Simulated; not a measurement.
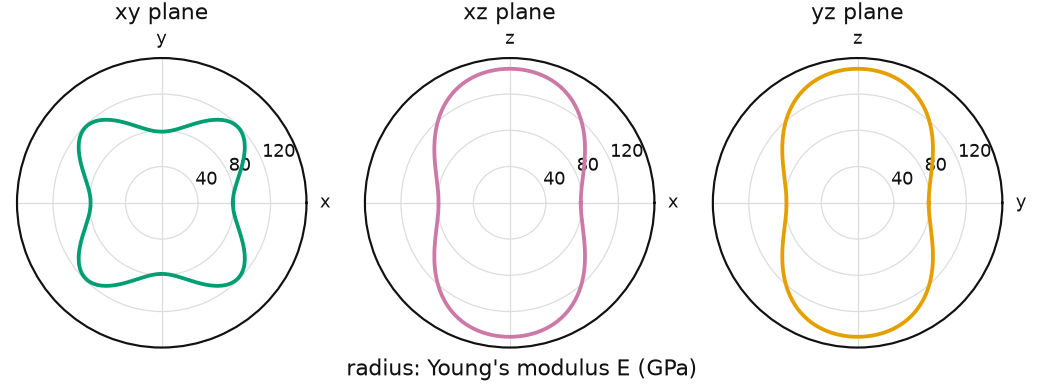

Plotted: Young's modulus as a function of direction in the xy, xz and yz planes.

Method: elastic stress-strain coefficients at zero temperature from small strains of the given cell, Voigt order xx yy zz yz xz xy, Cartesian axes of the cell vectors; plane waves with PAW datasets, Γ-centred k mesh. Level: PBEsol, no spin polarisation.

**For which of these solids was it computed?**
A. Al₃Cu, P4/mmm (No. 123), 14.7 Å³/atom, ions clamped
B. Ti₂O, P-3m1 (No. 164), 11.9 Å³/atom, ions clamped
C. ZnSe₂, Pa-3 (No. 205), 20.2 Å³/atom, ions relaxed

A, Al₃Cu: E along x, y, z: 78.5, 78.5, 148 GPa. The others give: ZnSe₂, E along x, y, z: 54.9, 54.9, 54.9 GPa; Ti₂O, E along x, y, z: 298, 298, 308 GPa.

For Al₃Cu, limits of the calculation: metal sensitive to the k mesh.

For Ti₂O, limits of the calculation: metal sensitive to the k mesh; no spin polarisation, a magnetic state may lie lower.

Cost: 3 timed runs behind this (PBEsol elastic-constant; inputs of 3 to 12 atoms) took 2.6 to 3.7 min of wall time each, on 1 to 4 threads of Arm Neoverse V2 or Intel Xeon Platinum 8259CL (Skylake/Cascade Lake). The hosts were shared, so the times are rough. The program was a development build.
